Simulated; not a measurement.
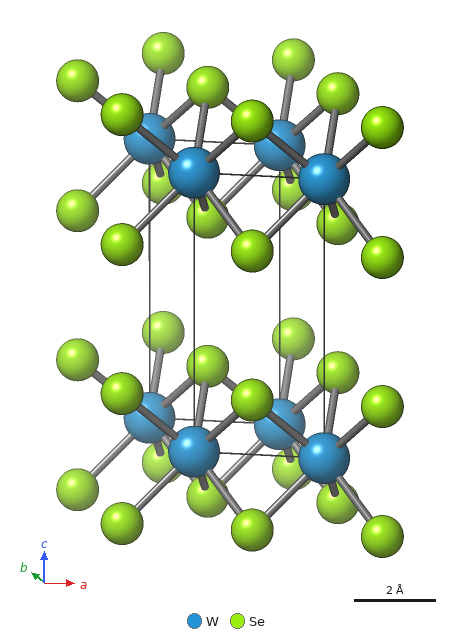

Crystal structure, ball-and-stick style, seen slightly off an axis. Lines trace the edges of the conventional unit cell. Bonds that leave the box are completed with the atoms at their other ends.

WSe₂, space group P-6m2 (No. 187), a = 3.278 Å, b = 3.278 Å, c = 7.184 Å, α = 90.00°, β = 90.00°, γ = 120.00°. Its origin is a structure listed in the Materials Project. The cell was then strained or its atoms displaced on purpose. The program was used for an electronic-structure calculation on it.

This one geometry was computed with an electronic-structure code (DFT, plane waves, PAW) at three levels of theory: PBE, r2SCAN and HSE06.

Q: Which level gives the highest pressure at this volume, and what does that say about its equilibrium volume?

A: Highest: PBE (4.0 GPa), which points to the largest equilibrium volume. Lowest, with the smallest volume: HSE06 (0.1 GPa). Levels within 0.5 GPa of each other can't be told apart.

Q: How does the band gap change with the level of theory?

A: PBE: a gap of 1.36 eV, indirect; r2SCAN: a gap of 1.50 eV, indirect; HSE06: a gap of 1.86 eV, indirect.

Q: Collect the results in a table.

A:
| level | cutoff (eV) | k-mesh of the run's cell | gap (eV) | pressure (GPa) |
| --- | --- | --- | --- | --- |
| PBE | 420 | 12×12×4 | 1.36 | 4.0 |
| r2SCAN | 500 | 12×12×4 | 1.50 | 2.1 |
| HSE06 | 420 | 6×6×4 | 1.86 | 0.1 |

Gaps are taken on the k-mesh, the band path or extra points of each run.

Wall times with 3 atoms in the input: PBE single point, 2.5 s; r2SCAN single point, 5.6 s; HSE06 single point, 52 s. They ran on 4 threads of Arm Neoverse V2. Launch command: `dft run input.yaml --threads 4 --pin off --max-ram 5529MiB --backend cpu --events-out ev --progress --plain --runs-dir out`. This isn't a like-for-like benchmark. The hosts were shared with other jobs. The program was a development build.
